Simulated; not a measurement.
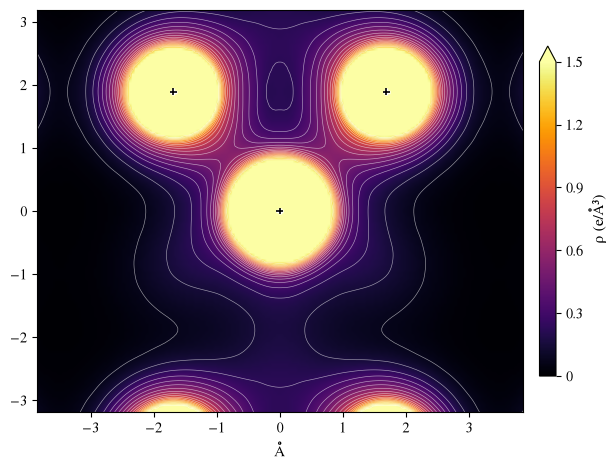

The valence charge density (pseudo) on a plane through atoms (crosses mark nuclei in the plane).

These are results of an electronic-structure code, DFT PBE+D3(BJ), scalar-relativistic, plane waves, PAW, not measurements.

Candidates:
A. HW$_{12}$Se$_{24}$ (cell charge +1, with a compensating background) (cell with a defect), a = 9.60 Å, b = 9.60 Å, c = 9.60 Å, α = 72.58°, β = 72.58°, γ = 72.58°. 
B. WSe$_{2}$, a = 3.28 Å, b = 3.28 Å, c = 7.01 Å, α = 90.00°, β = 90.00°, γ = 120.00°. Space group P-6m2; a cell that goes back to a database of computed crystals (as listed there, or changed since), not necessarily the ambient phase.

### Which system is this?

Candidate B: WSe$_{2}$ on the (110) plane of the conventional cell, which holds W and Se. W–Se (2.53 Å): the density is about 0.55 e/Å³ at the midpoint.

Cost: of two timed runs behind this (inputs of 3 to 37 atoms), the shorter needed 36 s of wall time and the longer 4.1 min, on 2 to 4 threads of AMD EPYC 9R45 (Zen 5) or Intel Xeon Platinum 8259CL (Skylake/Cascade Lake). The hosts were shared with other jobs. The program was a development build.
